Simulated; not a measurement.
SnH$_{8}$N$_{2}$Cl$_{6}$

SnH$_{8}$N$_{2}$Cl$_{6}$, 68 atoms, a = 9.92 Å, b = 9.92 Å, c = 9.92 Å, α = 90.00°, β = 90.00°, γ = 90.00°.

Space group Fm-3m; a structure from a database of computed crystals, not necessarily the ambient phase; started from the database structure prototype, which need not be the ambient phase; computed pressure about 3 GPa in this cell.

Level of theory: DFT, PBE, plane waves, PAW.

What will maps of the valence pseudo-density and electron localisation function show?

N–H (1.03 Å): the density is about 3 e/Å³ at the midpoint; the ELF climbs to about 1 towards the hydrogen, as it does in any bond to H: a covalent bond by its length.
Sn–Cl (2.44 Å): ρ at the midpoint is about 0.51 e/Å³; the ELF peaks at about 0.85 in the valence shell of Cl, 0.8 Å from its nucleus, and is about 0.45 at the midpoint.

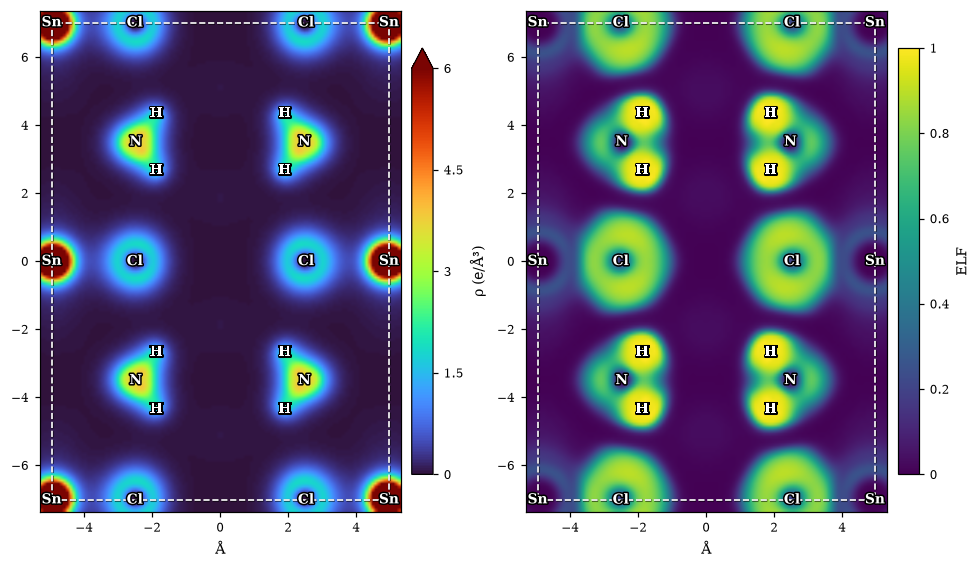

Computed valence pseudo-density and electron localisation function on the (011) plane of the conventional cell, in this order. 

In a PAW calculation such maps are meaningful between the atoms, not at the nuclei.

Time and hardware: the PBE band structure behind this (17 atoms in its input) took 2 s (wall time) on one NVIDIA H100 GPU, with 4 threads of AMD EPYC 7R13 (Zen 3). The host was shared, so the time is rough. The program was a development build.
